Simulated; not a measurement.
Run report: MoN, single-point calculation

The run: single-point calculation of MoN (2 atoms in the cell). Method and program: DFT, r2SCAN, plane waves, PAW, spin-polarised.

The structure derives from a Materials Project entry.

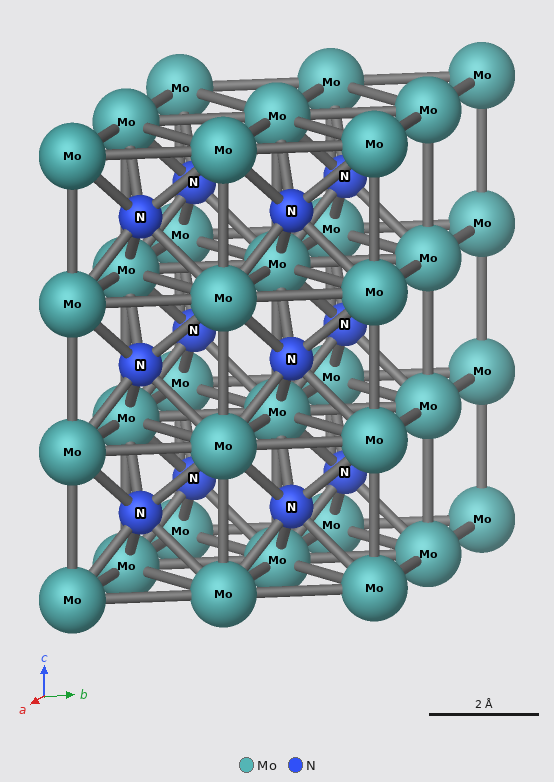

*The structure (ball-and-stick view of the cell of the calculation, repeated 2 × 2 × 3, seen slightly off an axis).*

Near neighbours in the crystal (not all of them lie inside the picture): Mo has 8 Mo at 2.82 to 2.83 Å and 6 N at 2.16 Å; N has 6 Mo at 2.16 Å.

Input
```yaml
crystal:
  lattice:
    - [2.8301023234, 0.0, 0.0]
    - [-1.4150511617, 2.4509405074, 0.0]
    - [0.0, 0.0, 2.8175721474]
  atoms:
    - { symbol: Mo, position: [0.0, 0.0, 0.0], spin: 0.2 }
    - { symbol: "N", position: [0.6666666667, 0.3333333333, 0.5], spin: 0.2 }
basis:
  ecutwfc: 500
kpoints:
  mp_grid: { grid: [18, 18, 14] }
hamiltonian:
  xc: r2scan
scf:
  occupations: { method: cold, width: 0.3 }
output:
  forces: true
  eigenvalues: true
  stress: true
magnetization:
  spin_polarized: true
```

Launched with:
```bash
dft run input.yaml --threads 1 --pin off --max-ram 2560MiB --backend cpu --events-out ev --progress --plain --runs-dir out
```

What the program printed
```
Engine: dft, x86_64-unknown-linux-gnu
Pseudopotentials: kind: paw
Pseudopotential: Mo, paw, valence charge 14, recommended cutoff 500 eV (meta_gga), Mo.paw
Pseudopotential: N, paw, valence charge 5, recommended cutoff 500 eV (meta_gga), N.paw
Functional definition: r2SCAN
  parameter k0 = 0.174
  parameter k1 = 0.065
  parameter a1 = 4.9479
  exchange = r2scan_x(k0 = k0, k1 = k1, a1 = a1)
  correlation = r2scan_c
Crystal: 2 atoms, lattice volume = 19.544 Å³
Basis set: ecut = 500 eV, 527 PW (Γ), exchange–correlation on 96×96×96 points (64 copies of the dense FFT grid, shifted against one another)
Bands: 14, of which v1, the nominal top of the filled ones, is band 10 counted from 1 (9 counted from 0)
Symmetry: 12 space group operations
Space group: P-6m2 (ITA 187), of the structure as read, at distance tolerance 2.7e-5 Å
Magnetic group: BNS 187.209 (UNI 1439), of the structure as read, at distance tolerance 2.7e-5 Å
k-points: 296 of 4536 (time reversal used)
Non-local potential: Mo, projectors of the file, l = 0: 3, l = 1: 2, l = 2: 2, l = 3: 1
Non-local potential: N, projectors of the file, l = 0: 2, l = 1: 2, l = 2: 1
PAW form: soft (Blöchl's): semilocal exchange-correlation on the pseudo side does not see the compensation charge
PAW frozen core: Mo, regenerated for the run's functional (the file was generated under x = pbe(κ = 0.804, μ = 0.2195149727645171), c = pbe(β = 0.06672455060314922))
PAW frozen core: N, regenerated for the run's functional (the file was generated under x = pbe(κ = 0.804, μ = 0.2195149727645171), c = pbe(β = 0.06672455060314922))
PAW one-centre angular grid: Mo, 590 points (default); XC on 160 Gauss nodes
PAW one-centre angular grid: N, 302 points (default); XC on 160 Gauss nodes
Initial density: superposition of atomic densities (chi_scale 0.1, normalization cell, long waves kept (reshape's long-wave potential 0.00 eV rms))
Starting moments: Σ|m| = 0.4 μB on 2 of 2 sites
Initial wavefunctions: pseudopotential atomic-orbital guess
Functional: x = r2scan, c = r2scan; τ floored in thin density (d = 2e-4 eV/Å³)
SCF iter   1: F=—  HF=-5350.120472 eV  |F-HF|=—  |Δ(HF+E_count)|=         —  Δρ=3.19e-2 (↑3.19e-2 ↓3.15e-2)  dr2=6.42e-1  dr2_τ=2.06e-2  dr2_m=1.70e-2  M=0.126 μB ∫|m|=0.126 μB  β_m=0.44  ethr=3.10e-3  ⟨swp⟩=5.0  Hψ=38302  notcnv=0
Mixer restart at iter 1: flushing history
preconditioner: auto → none  [metal: Δε(μ)=0.002 eV  Ē_g=12.181 eV  σ=0.300 eV  W_gap=0.00  n_scr=8 (ndim 8)  ℏωp=27.9 eV  f_vac=0.000  D(μ)=0.89/eV (n_scr^D=8)  sad-step TF]
SCF iter   2: F=—  HF=-5351.308384 eV  |F-HF|=—  |Δ(HF+E_count)|=    1.19e0  Δρ=2.78e-2 (↑2.62e-2 ↓2.78e-2)  dr2=5.27e-1  dr2_τ=2.69e-3  dr2_m=7.62e-3  M=0.102 μB ∫|m|=0.102 μB  β_m=0.53  ethr=3.10e-3  ⟨swp⟩=1.0  Hψ=13024  notcnv=0  defer=2  κ⁻¹=1.0e0(r=1)
SCF iter   3: F=—  HF=-5352.590005 eV  |F-HF|=—  |Δ(HF+E_count)|=    1.28e0  Δρ=1.53e-2 (↑1.50e-2 ↓1.53e-2)  dr2=1.39e-1  dr2_τ=1.99e-3  dr2_m=1.26e-3  M=0.070 μB ∫|m|=0.071 μB  β_m=1.00  ethr=2.78e-3  ⟨swp⟩=2.6  Hψ=14829  notcnv=0  defer=84  κ⁻¹=3.2e-1(r=2)
SCF iter   4: F=—  HF=-5353.151573 eV  |F-HF|=—  |Δ(HF+E_count)|=         —  Δρ=6.98e-3 (↑6.98e-3 ↓6.58e-3)  dr2=1.40e-2  dr2_τ=4.06e-4  dr2_m=4.98e-4  M=0.008 μB ∫|m|=0.018 μB  β_m=0.36  ethr=7.30e-4  ⟨swp⟩=2.9  Hψ=20366  notcnv=0  defer=82
Mixer restart at iter 4: flushing history
SCF iter   5: F=—  HF=-5353.180208 eV  |F-HF|=—  |Δ(HF+E_count)|=   2.86e-2  Δρ=5.29e-3 (↑5.29e-3 ↓4.79e-3)  dr2=8.86e-3  dr2_τ=1.66e-4  dr2_m=2.72e-4  M=0.006 μB ∫|m|=0.014 μB  β_m=0.30  ethr=7.39e-5  ⟨swp⟩=1.0  Hψ=8328  notcnv=0  defer=82  κ⁻¹=1.0e0(r=1)
SCF iter   6: F=—  HF=-5353.220046 eV  |F-HF|=—  |Δ(HF+E_count)|=   3.98e-2  Δρ=1.50e-3 (↑1.50e-3 ↓1.13e-3)  dr2=9.69e-4  dr2_τ=1.80e-5  dr2_m=1.51e-5  M=0.001 μB ∫|m|=0.004 μB  β_m=0.30  ethr=4.66e-5  ⟨swp⟩=2.0  Hψ=11618  notcnv=0  defer=82  κ⁻¹=4.4e-2(r=2)
SCF iter   7: F=—  HF=-5353.222987 eV  |F-HF|=—  |Δ(HF+E_count)|=   2.94e-3  Δρ=4.39e-4 (↑4.39e-4 ↓4.11e-4)  dr2=6.30e-5  dr2_τ=1.04e-6  dr2_m=6.64e-6  M=0.000 μB ∫|m|=0.002 μB  β_m=0.30  ethr=5.10e-6  ⟨swp⟩=2.1  Hψ=14001  notcnv=0  defer=80  κ⁻¹=5.1e-3(r=3)
SCF iter   8: F=—  HF=-5353.202262 eV  |F-HF|=—  |Δ(HF+E_count)|=         —  Δρ=2.83e-4 (↑2.71e-4 ↓2.83e-4)  dr2=3.32e-5  dr2_τ=5.47e-7  dr2_m=1.65e-6  M=-0.000 μB ∫|m|=0.002 μB  β_m=0.32  ethr=3.31e-7  ⟨swp⟩=2.1  Hψ=14384  notcnv=0  defer=80
Mixer restart at iter 8: flushing history
iteration 8: the input's own smearing fills from here on; a Gaussian of 0.3 eV has filled iterations ahead of it
SCF iter   9: F=—  HF=-5353.202257 eV  |F-HF|=—  |Δ(HF+E_count)|=   5.67e-6  S|Δr|=    0.00e0  Δρ=1.76e-4 (↑1.64e-4 ↓1.76e-4)  dr2=9.93e-6  dr2_τ=1.70e-7  dr2_m=1.00e-6  M=-0.000 μB ∫|m|=0.001 μB  β_m=0.30  ethr=1.75e-7  ⟨swp⟩=1.0  Hψ=8208  notcnv=0  defer=80  κ⁻¹=1.0e0(r=1)
SCF iter  10: F=—  HF=-5353.202257 eV  |F-HF|=—  |Δ(HF+E_count)|=   2.90e-7  S|Δr|=    0.00e0  Δρ=7.35e-5 (↑7.35e-5 ↓5.79e-5)  dr2=6.94e-7  dr2_τ=3.44e-8  dr2_m=3.95e-7  M=0.000 μB ∫|m|=0.001 μB  β_m=0.30  ethr=5.23e-8  ⟨swp⟩=2.7  Hψ=13744  notcnv=0  defer=80  κ⁻¹=1.0e-1(r=2)
SCF iter  11: F=—  HF=-5353.202257 eV  |F-HF|=—  |Δ(HF+E_count)|=   5.94e-7  S|Δr|=    0.00e0  Δρ=4.72e-5 (↑4.72e-5 ↓4.13e-5)  dr2=1.98e-7  dr2_τ=1.21e-8  dr2_m=2.25e-7  M=0.000 μB ∫|m|=0.001 μB  β_m=0.30  ethr=3.65e-9  ⟨swp⟩=2.3  Hψ=12544  notcnv=0  defer=80  κ⁻¹=8.9e-3(r=3)
iter 12 did not close the SCF: its close was put off for a magnetic moment that had not settled (scf_convergence_deferred on its scf_iter line)
SCF iter  12: F=-5353.202258 eV  HF=-5353.202258 eV  |F-HF|=8.39e-8  |Δ(HF+E_count)|=   4.36e-7  S|Δr|=    0.00e0  Δρ=2.37e-5 (↑2.37e-5 ↓2.09e-5)  dr2=1.30e-8  dr2_τ=1.81e-9  dr2_m=7.93e-8  M=0.000 μB ∫|m|=0.001 μB  β_m=1.20  ethr=5.26e-10  ⟨swp⟩=5.7  Hψ=35159  notcnv=0  κ⁻¹=2.6e-3(r=4)
iter 13 did not close the SCF: its close was put off for a magnetic moment that had not settled (scf_convergence_deferred on its scf_iter line)
SCF iter  13: F=-5353.202258 eV  HF=-5353.202258 eV  |F-HF|=1.62e-8  |Δ(HF+E_count)|=   1.36e-7  S|Δr|=    0.00e0  Δρ=6.91e-6 (↑6.90e-6 ↓6.91e-6)  dr2=4.44e-9  dr2_τ=1.38e-9  dr2_m=6.88e-9  M=0.000 μB ∫|m|=0.000 μB  β_m=0.96  ethr=6.85e-11  ⟨swp⟩=1.9  Hψ=28913  notcnv=0  κ⁻¹=8.9e-4(r=5)
iter 14 did not close the SCF: its close was put off for a magnetic moment that had not settled (scf_convergence_deferred on its scf_iter line)
SCF iter  14: F=-5353.202258 eV  HF=-5353.202258 eV  |F-HF|=1.63e-8  |Δ(HF+E_count)|=   9.11e-9  S|Δr|=    0.00e0  Δρ=1.40e-6 (↑1.40e-6 ↓1.25e-6)  dr2=2.49e-10  dr2_τ=2.49e-11  dr2_m=1.57e-10  M=0.000 μB ∫|m|=0.000 μB  β_m=1.10  ethr=2.34e-11  ⟨swp⟩=1.7  Hψ=25579  notcnv=0  κ⁻¹=1.1e-4(r=6)
iter 15 did not close the SCF: its close was put off for a magnetic moment that had not settled (scf_convergence_deferred on its scf_iter line)
SCF iter  15: F=-5353.202258 eV  HF=-5353.202258 eV  |F-HF|=8.94e-9  |Δ(HF+E_count)|=   8.99e-9  S|Δr|=    0.00e0  Δρ=7.97e-7 (↑7.97e-7 ↓7.81e-7)  dr2=9.16e-11  dr2_τ=8.94e-12  dr2_m=3.87e-11  M=0.000 μB ∫|m|=0.000 μB  β_m=1.20  ethr=1.31e-12  ⟨swp⟩=1.0  Hψ=24518  notcnv=0  κ⁻¹=2.9e-6(r=7)
SCF iter  16: F=-5353.202258 eV  HF=-5353.202258 eV  |F-HF|=8.31e-10  |Δ(HF+E_count)|=   9.38e-9  S|Δr|=    0.00e0  Δρ=1.30e-7 (↑1.04e-7 ↓1.30e-7)  dr2=2.02e-12  dr2_τ=2.90e-13  dr2_m=1.38e-12  M=0.000 μB ∫|m|=0.000 μB  ethr=1.00e-12  ⟨swp⟩=1.0  Hψ=26056  notcnv=0
SCF 1 converged in 16 iterations: F = -5353.202258 eV  dr2 = 2.02e-12
  greatest PAW one-centre occupation: 0.997 electrons in one spin orbital (limit 2), on the Mo atom at site 0 (counted from 0), in its partial waves of l = 0
```

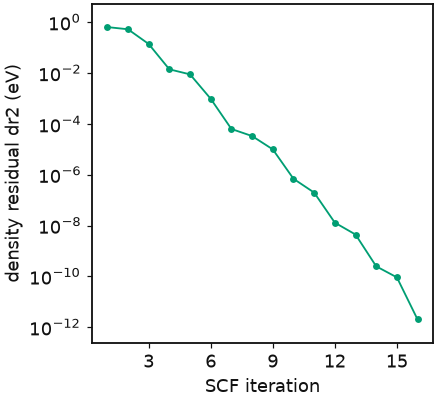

*Convergence of the self-consistent field: density residual dr2 against the SCF iteration.*

The residual falls at every step.

```
WARN: the starting moments were not kept: the SCF closed with an absolute magnetisation of 1.4e-5 μB, where they sum to 0.4 μB in size (2 sites). That is at most 0.1 of that sum. Measured as dr2_m measures the in/out step, that magnetisation stands 5.7e-11 eV from none, at or under the dr2_threshold of 1.0e-7 eV: it is no larger than a step whose dr2_m would equal this threshold. The system may hold no moment; this SCF shows only that its start led to no more than that. To try another start: raise the starting moments (crystal.atoms[].spin, magnetization.per_species, magnetization.initial_magnetization, or on a non-collinear deck that types none of these the spinor_matrix: blocks that start its atoms; where the total moment is fixed, keep their sum and leave initial_magnetization as it is; typed ones take the place of any that the run laid by itself, positive ones on a crystal's lanthanoids without a Hubbard term where scf.initial_density.shell_occupations: [] is typed) or, if the notice of its spin-set hold's release reads "site moments contracting" or "site moments show no strong build", lengthen the hold (scf.mixing.spin_hold: { on: { confirm: 4 } }). Each may lead to a state that holds a moment. A second SCF, from the converged charge density, with the starting moments and any scf.initial_density.shell_occupations laid on it anew, would have followed, and was not run: the deck does not ask for one (magnetization.retry_lost_moments is false, the default). To let it run, set magnetization.retry_lost_moments: true and run the deck again, where that key's refused combinations let it; where memory then withholds it, that run's warning says so.
this state was not tested for a lower state beside it, because cold or Methfessel-Paxton smearing, or corrected tetrahedra, fill the levels in a way that the test cannot read (fill_not_monotonic; see scf.lower_state_search)
SCF converged after 16 iterations
Magnetization: 0.0000 μB (9.5000 up, 9.5000 down)
Absolute magnetization: 0.0000 μB (∫|ρ↑−ρ↓|, with the PAW one-centre terms)
Spin contamination: 0.0000 ħ² per cell (⟨S²⟩ above its minimum at these occupations)
Per-site moments (μB) at R_I (Å): [(7.85689495571347e-6, 0.88993991166742), (-3.3354793343838777e-6, 0.88993991166742)]
Free energy (F): -5353.202258 eV
Harris-Foulkes:  -5353.202258 eV  (|F-HF|=8.31e-10)
Internal energy: -5353.199435 eV  (E = F + TS)
E sigma→0 (E₀):  -5353.201317 eV
Entropy (-TS):   -0.002823 eV (-1.411 meV/atom)
Fermi energy:    22.262826 eV
--- Per-component energies (eV) ---
  E_band       = -20.289729
  E_kinetic    = 575.976085
  E_local      = -851.845409  (includes V_loc(G=0)·N_el)
  E_nonlocal   = 187.474147
  E_hartree    = 276.483104
  E_xc         = -239.646869
  E_vxc        = -342.564125  (∫ρ·V_xc dr)
  E_paw        = -3345.994652  (= ΣΔE_a)
  E_vpaw       = -163.927517  (= ΣTr[D̂ρ^β])
  E_aug_tail   = 0.000013  (compensation charges beyond the density's cutoff)
  E_vtau       = 21.630883  (kinetic-family band-sum trace: ∫τ·v_τ [+ j·A + Jᵃ·Aᵃ] dr)
  E_ewald      = -1955.395084
  E_core_change = -0.250768  (= ΣΔE_core)
  E_smearing   = -0.002823  (= −TS)
  E_closure    = 0.000000  (closes the sum)
  Σ components = -5353.202258   (vs F -5353.202258, Δ=0.00e0)
--- Forces (eV/Å), atoms counted from 1 ---
  atom   1  Mo     0.00000000     0.00000000     0.00000000
  atom   2  N      0.00000000     0.00000000     0.00000000
  max |Σ_I F_I| component: 6.48e-16 eV/Å
--- Stress (GPa, compression-positive) ---
       11.778747      -0.000000      -0.000000
       -0.000000      11.778747      -0.000000
       -0.000000      -0.000000      12.309474
  P = ⅓ Tr σ = 11.9557 GPa (119.557 kbar)
--- Band table (eV; the first three rows and the last of 592) ---
  k-point 0 ↑: bands = ["-42.3696", "-15.5383", "-15.0886", "-15.0886", "2.6262", "16.1128", "16.1128", "16.1597", "18.1797", "23.3128", "23.3128", "24.1588", "24.1588", "25.5891"]
  k-point 1 ↑: bands = ["-42.3648", "-15.5896", "-15.0845", "-15.0845", "2.7276", "15.9577", "16.1573", "16.1573", "18.3313", "22.7778", "22.7778", "24.5326", "24.5326", "25.7409"]
  k-point 2 ↑: bands = ["-42.3513", "-15.7312", "-15.0729", "-15.0729", "3.0166", "15.3939", "16.2840", "16.2840", "18.7957", "21.9499", "21.9499", "24.8813", "24.8813", "26.1592"]
  k-point 295 ↓: bands = ["-42.0841", "-16.1442", "-15.8110", "-15.7429", "4.3229", "12.2499", "14.2352", "17.1657", "19.9468", "24.2947", "24.5071", "26.6056", "28.1152", "32.8173"]
```

Results in brief

```csv
quantity,value
outcome,converged
space group (tolerance 0.01 Å),P-6m2 (187)
electrons treated,19
free energy,−5353.2023 eV
Fermi energy,22.263 eV
gap on the k-point mesh,none (metallic)
net moment of the cell,0.00 μB
integrated absolute moment,0.00 μB
pressure,11.96 GPa
largest force (length of the vector),under 0.001 eV/Å
hardware,"1 thread of Intel Xeon (Sapphire Rapids), 192 GiB of memory available, shared host"
wall time,41 s
peak memory,0.62 GiB
```

Notes

Settings chosen away from the usual ones: magnetization set to {"spin_polarized": true}; scf.occupations.method set to cold (from gaussian); scf.occupations.width set to 0.3 (from 0.1). These settings are looser than, or depart from, a standard set-up, so the numbers are not reference values for this system. The program warns: some starting moments were not kept; the state was not tested for a lower one.
